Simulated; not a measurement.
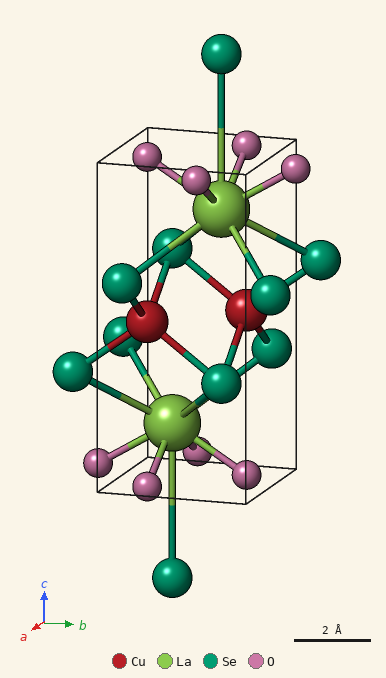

Shown here is a ball-and-stick view of the crystal, taken slightly off an axis. The parallelepiped is the simulation cell. Some atoms of the next cells are drawn as well.

```xyz
8
Lattice="4.1314 0.0000 0.0000 0.0000 4.1314 0.0000 0.0000 0.0000 8.9365" Properties=species:S:1:pos:R:3 pbc="T T T"
Cu    1.0328    3.0985    4.4683
Cu    3.0985    1.0328    4.4683
La    1.0328    1.0328    1.2493
La    3.0985    3.0985    7.6872
Se    1.0328    1.0328    5.9857
Se    3.0985    3.0985    2.9508
O     1.0328    3.0985    0.0000
O     3.0985    1.0328    0.0000
```

Level of theory and settings: unnamed code, DFT, PAW plane waves, r2SCAN, wavefunction cutoff 500 eV, a 6×6×3 k-point grid, Fermi-Dirac smearing of 0.1 eV, collinear spins.

> State the Bader charges by element.

La +2.05 e; Cu +0.35 e; Se -1.05 e; O -1.35 e.

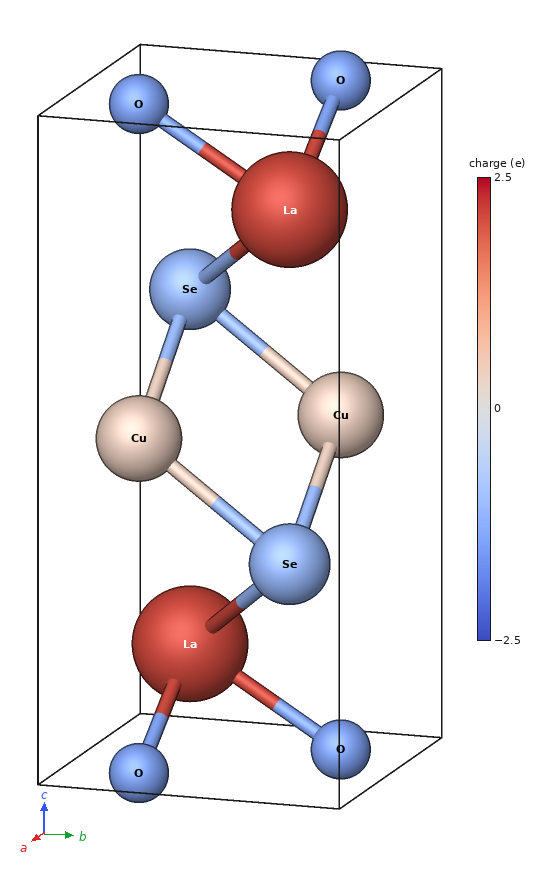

The atoms coloured by those charges.

The picture shows a structure as deposited in the Crystallography Open Database, scaled to 104.8 % of the listed volume; the geometry isn't optimised. It went into a calculation with the program.

At this level of theory the cell isn't at rest (stretched, at -5 GPa), so its distances can differ from those at equilibrium, the more so the softer the solid.

Cost: the run behind this (8 atoms in its input) needed 2.3 min of wall time on one thread (processor not recorded). The program was a development build.
